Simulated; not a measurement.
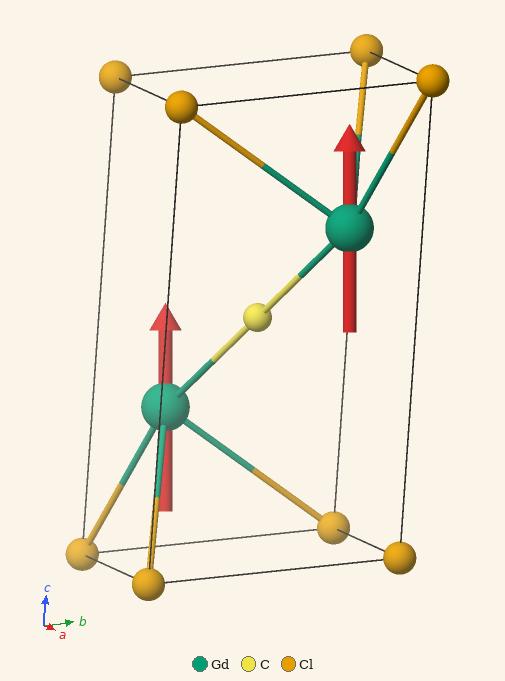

Crystal structure, ball-and-stick style, seen slightly off an axis. The cell (the run's own, in a reduced setting) is outlined; an atom on or near a face, edge or corner is repeated at each equivalent position. Arrows are the site magnetic moments above 0.25 μB (those induced on non-metal atoms are left out); longer means larger, and red and blue are up and down (without spin-orbit coupling the axis itself is arbitrary).

This is the state reached for Gd2CCl. Calculation details: DFT LDA, scalar-relativistic, plane waves, PAW; an energy cutoff of 420 eV, k-points about 0.20 Å⁻¹ apart, Gaussian smearing of 0.05 eV, collinear spins.

Q: How are the moments ordered?

A: Ferromagnetic (within this cell). Site moments: 2 Gd +6.9 μB. The net spin moment of the whole cell is 14.2 μB, including what lies between the atoms and on sites without an arrow.

Provenance: a structure listed in the Materials Project. Earlier steps of the study, as a rule a relaxation of our own, may have changed the cell and positions, so they can lie some per cent off the listed ones. It went into a calculation with the program.

At this level of theory the run's own cell isn't at rest (stretched, at -7 GPa), so its distances can differ from those at equilibrium, the more so the softer the solid, and its magnetic state may change on relaxation.

Timing: the LDA single point behind this (4 atoms in its input) took 31 s on 2 threads of Arm Neoverse V2, with a peak memory of 0.68 GiB. The command was `dft run input.yaml --threads 2 --pin off --max-ram 2662MiB --backend cpu --events-out ev --progress --plain --runs-dir out`. The host was shared, so the time is rough. The program was a development build.
